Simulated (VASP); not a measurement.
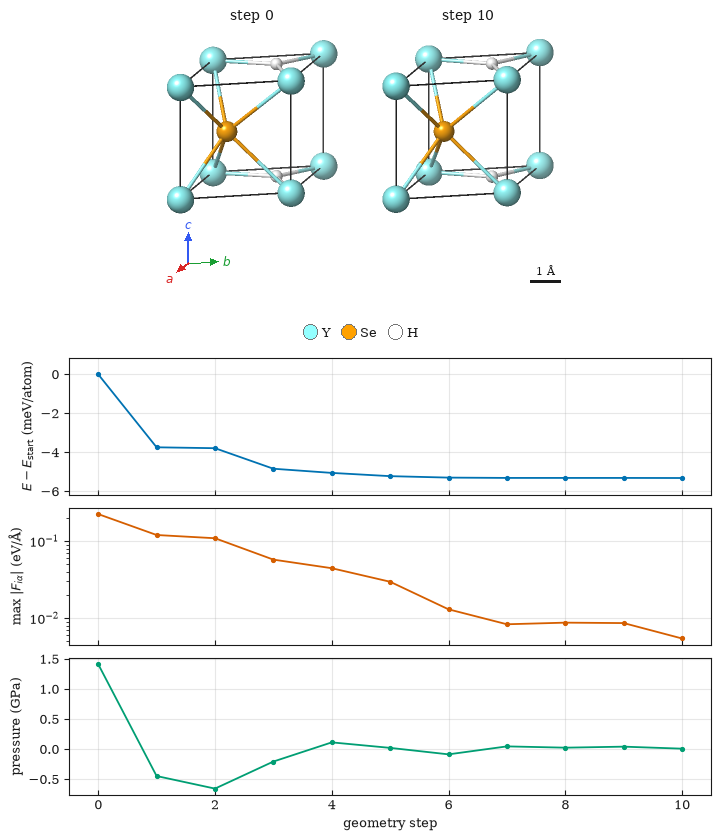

First and last geometry of a relaxation of crystalline YHSe (set up in P1), with the history of the run. The picture is a ball-and-stick view of the cell of the calculation, seen from a free direction.

The run lets cell and atoms move, from a rattled start.

Method: Kohn-Sham DFT of a periodic cell, optPBE-vdW, VASP PAW PBE potentials, hard (VASP 6.6.1).

Input
```
SYSTEM = YHSe
  AGGAC = 0.0
  ALGO = Normal
  EDIFF = 1E-7
  EDIFFG = -0.005
  ENCUT = 980
  GGA = OR
  IBRION = 2
  ISIF = 3
  ISMEAR = 0
  LASPH = .TRUE.
  LCHARG = .FALSE.
  LREAL = .FALSE.
  LUSE_VDW = .TRUE.
  LWAVE = .FALSE.
  NELM = 100
  NSW = 40
  PREC = Accurate
  SIGMA = 0.05
```

Run as
```bash
cat potpaw_PBE.64/Y_sv/POTCAR potpaw_PBE.64/Se/POTCAR potpaw_PBE.64/H_h/POTCAR > POTCAR
mpirun -np 1 vasp_std > vasp.out
```

**What do the curves and the structures tell?**

The run was cut off at its time limit before it had confirmed the relaxation, so the last structure need not be the relaxed one. The Se atom moves most relative to the cell: 0.042 Å along [−1 3 −1]. By element the largest moves are Se 0.042 Å, H 0.032 Å, Y 0.025 Å. The drawn cell changes as follows: a = b 3.841 → 3.857 Å (+0.4 %), c 3.916 → 3.942 Å (+0.7 %); the volume changes by +1.5 %. Among the contacts that change: Se–Y 2.899 → 2.974 Å, Se–Y 3.010 → 2.975 Å, Se–Y 2.943 → 2.974 Å, H–Y 2.199 → 2.228 Å. The space group (tolerance 0.01 Å) goes from P1 (No. 1) to P-6m2 (No. 187). Over 10 geometry steps the energy falls by 5.3 meV per atom. The largest force component goes from 0.22 to 0.0055 eV/Å. The pressure goes from 1.41 to 0.01 GPa.

| step | E − E(0), meV/atom | largest force component, eV/Å | pressure, GPa | volume, Å³/atom |
| --- | --- | --- | --- | --- |
| 0 | 0.00 | 0.2235 | 1.41 | 16.675 |
| 1 | -3.74 | 0.1197 | -0.45 | 17.033 |
| 2 | -3.79 | 0.1087 | -0.66 | 17.078 |
| 3 | -4.84 | 0.0574 | -0.21 | 16.978 |
| 4 | -5.05 | 0.0444 | 0.11 | 16.912 |
| 5 | -5.22 | 0.0297 | 0.02 | 16.930 |
| 6 | -5.29 | 0.0130 | -0.09 | 16.953 |
| 7 | -5.31 | 0.0083 | 0.05 | 16.924 |
| 8 | -5.31 | 0.0088 | 0.03 | 16.926 |
| 9 | -5.31 | 0.0086 | 0.04 | 16.926 |
| 10 | -5.31 | 0.0055 | 0.01 | 16.932 |

Time and hardware: the optPBE-vdW cell relaxation behind this (3 atoms in its input) was stopped at its time limit after 26 min of wall time on one MPI rank of Intel Xeon 6975P-C (Granite Rapids). The host was shared with other jobs, which can slow a run.
